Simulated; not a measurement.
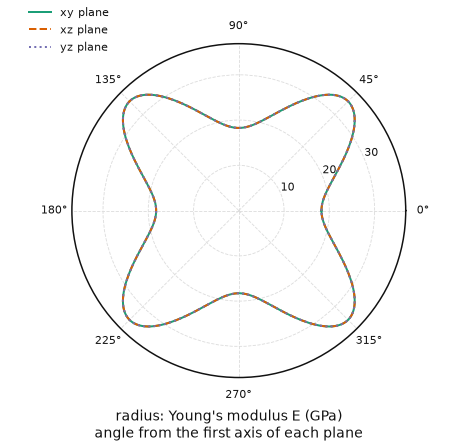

The plot gives the computed Young's modulus as a function of direction in the xy, xz and yz planes for HgTe, space group F-43m (No. 216).

The given structure:
```yaml
crystal:
  lattice:
    - [0.00000, 3.24638, 3.24638]
    - [3.24638, 0.00000, 3.24638]
    - [3.24638, 3.24638, 0.00000]
  atoms:
    - { symbol: Hg, position: [0.00000, 0.00000, 0.00000] }
    - { symbol: Te, position: [0.75000, 0.75000, 0.75000] }
```

How it was computed, with an electronic-structure code: elastic stress-strain coefficients at zero temperature from small strains of the given cell, Voigt order xx yy zz yz xz xy, Cartesian axes of the cell vectors; plane waves with PAW datasets, Γ-centred k mesh. Level: PBE, no spin polarisation.

- wave cutoff: 420 eV
- k mesh: 12×12×12
- occupations: Fermi–Dirac
- smearing width: 0.15 eV
- ions: relaxed
- strain amplitude: 0.005

This calculation gives: bulk modulus 48.8 GPa, shear modulus 11.9 GPa, least Young's modulus over all directions 18.3 GPa and largest 48.1 GPa.

Now the cell is compressed by 8.1 % in volume, to 31.46 Å³/atom. How do these quantities change?

The bulk modulus rises from 48.8 to 71.7 GPa (+47 %), the shear modulus falls from 11.9 to 8.7 GPa (−27 %), the least Young's modulus over all directions falls from 18.3 to 12.4 GPa (−32 %) and the largest falls from 48.1 to 39.4 GPa (−18 %). The shift of the bulk modulus amounts to a pressure derivative K′ = −d ln K/d ln V of 4.58.

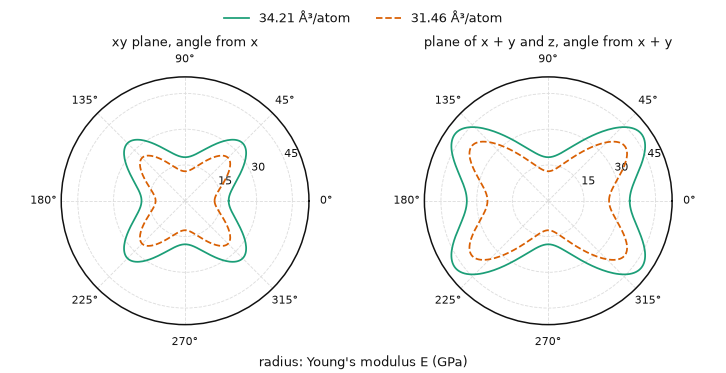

The two results together.

For both, limits of the calculation: metal sensitive to the k mesh.

Time and hardware: of two timed runs behind this (PBE elastic-constant; inputs of 2 atoms), the shorter needed 5.7 min of wall time and the longer 7.6 min, on one thread of Intel Xeon Platinum 8488C (Sapphire Rapids). Launch command: `dft run input.yaml --threads 1 --pin off --max-ram 3072MiB --backend cpu --events-out ev --progress --plain --runs-dir out`. The hosts were shared with other jobs. The program was a development build.
